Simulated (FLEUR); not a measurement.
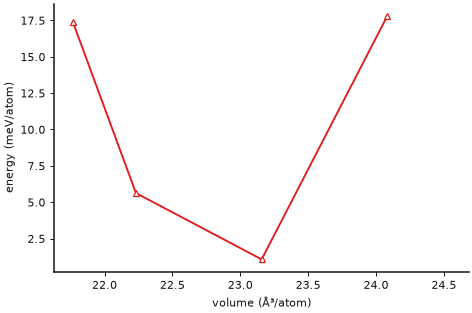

The figure shows the energy against volume for HfS₂, space group P-3m1 (No. 164).

Starting cell:
```xyz
3
Lattice="3.6397 0.0000 0.0000 -1.8198 3.1520 0.0000 0.0000 0.0000 6.0556" Properties=species:S:1:pos:R:3 pbc="T T T"
Hf    0.0000    0.0000    0.0000
S     0.0000    2.1014    1.4294
S     1.8198    1.0507    4.6262
```

Computed with FLEUR MaX-R8.1 (later development tree): all-electron LAPW DFT, no spin polarisation; energies at scaled volumes of the given cell, shape and fractions fixed, counted from the fit's minimum, third-order Birch-Murnaghan fit. Level: WC.

- k mesh: 8×8×5
- occupations: Fermi–Dirac
- smearing width: 0.05 eV
- potentials: all electron
- program settings: basis FLAPW, kmax 4.61 1/bohr

The point at volume 24.55 Å³/atom is left out of the plot. What does the calculation give there?

```
volume (Å³/atom)  energy (meV/atom)
           24.55              32.93
```

Keep in mind: shape and atomic fractions are frozen while scaling, which makes layered, chain and framework solids too stiff.
